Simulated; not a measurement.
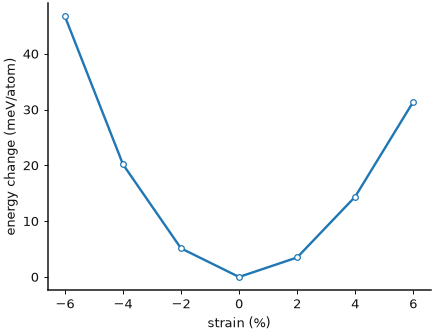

The figure shows the energy change against strain.

Computed with an electronic-structure code: energy, stress and cell of a relaxed crystal along a series of strains, atoms and what the cell freedom names relaxed within the symmetry; stress is positive in compression; plane waves with PAW datasets, Γ-centred k mesh; energies extrapolated to zero smearing. Level: PBEsol, no spin polarisation.

For which of these solids was it computed?
A. MgRh, Pm-3m (No. 221), 14.6 Å³/atom, strain kind clamped c
B. Cu, P6_3/mmc (No. 194), 11.3 Å³/atom, strain kind clamped c
C. Sn, Fd-3m (No. 227), 35.0 Å³/atom, strain kind shear ca
D. Al₃Cu, P4/mmm (No. 123), 14.7 Å³/atom, strain kind clamped c

B, Cu: energy change from 0.00 meV/atom to 46.71 meV/atom. The others give: Sn, energy change from 0.00 meV/atom to 10.56 meV/atom; Al₃Cu, energy change from 0.00 meV/atom to 8.92 meV/atom; MgRh, energy change from 0.00 meV/atom to 19.19 meV/atom.

For Al₃Cu, limits of the calculation: given cell holds a small stress on this mesh.

For Cu, limits of the calculation: given cell holds a small stress on this mesh.

Wall time of the runs: PBEsol single point (16 runs, 2 to 4 atoms), 3.7 to 36 s each; PBEsol relaxation (11 runs, 4 atoms), 24 s to 5 min each. They ran on one thread of various AMD EPYC and Arm Neoverse processors. Each time covers all that its run computed. The hosts were shared with other jobs. The program was a development build.
